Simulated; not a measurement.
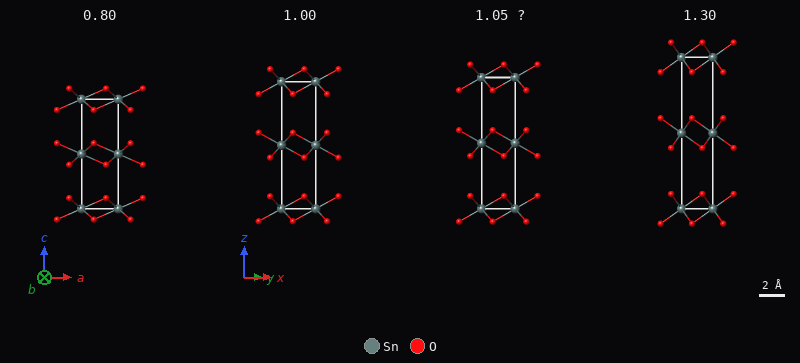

Energy scan for solid SnO$_{2}$ (P6_3/mmc), in which the ratio of the cell's length along z to its lengths across, counted as 1 for the reference, is changed at fixed volume (a c/a path), with the atoms kept at their fractional coordinates. x, y and z are the Cartesian axes of the input. The picture is a ball-and-stick view of the cell of the calculation, repeated 1 × 1 × 1 with one cell outlined, seen along the b axis.

These are results of DFT PBE+D3(BJ), scalar-relativistic, plane waves, PAW, not measurements. Set-up: plane-wave cutoff 420 eV; k-point mesh 12 × 12 × 4; occupations gaussian; smearing width 0.05 eV; no spin polarisation. Energies (free energies at the smearing named) are counted from the relaxed crystal.

| axial ratio over its reference value | E − E(ref) (meV/atom) |
| --- | --- |
| 0.80 | 187.4 |
| 0.85 | 100.7 |
| 0.92 | 27.0 |
| 0.96 | 6.5 |
| 1.00 | 0.0 |
| 1.05 | ? |
| 1.10 | 37.1 |
| 1.20 | 139.2 |
| 1.30 | 296.4 |

Question: Fill in the missing row.

Answer: A straight line between the two neighbours gives 18.6 meV/atom. A cubic through the four nearest rows (0.96, 1.00, 1.10, 1.20) gives, with Lagrange weights, (−0.2790)(6.5) + (0.8437)(0.0) + (0.4821)(37.1) + (−0.0469)(139.2) = 9.5 meV/atom. The calculation gives 9.6 meV/atom, so the cubic is 0.1 meV/atom too low and the straight line 9.0 meV/atom too high, as the curve bends upwards here.

The whole profile:

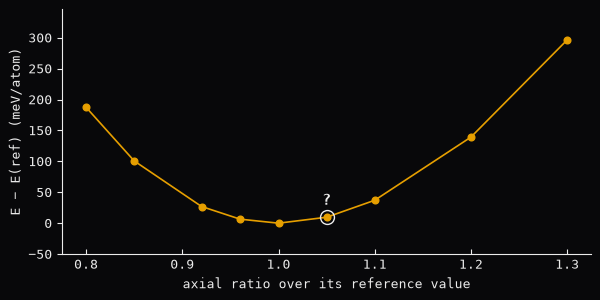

Timing: 9 of the runs behind this (PBE+D3(BJ) single point; inputs of 6 atoms) took 7.8 to 13 s of wall time each (median 8.8 s), on one thread of Arm Neoverse V1. Launch command: `dft run input.yaml --threads 1 --pin off --max-ram 2560MiB --backend cpu --events-out ev --progress --plain --runs-dir out`. The hosts were shared with other jobs. The program was a development build.
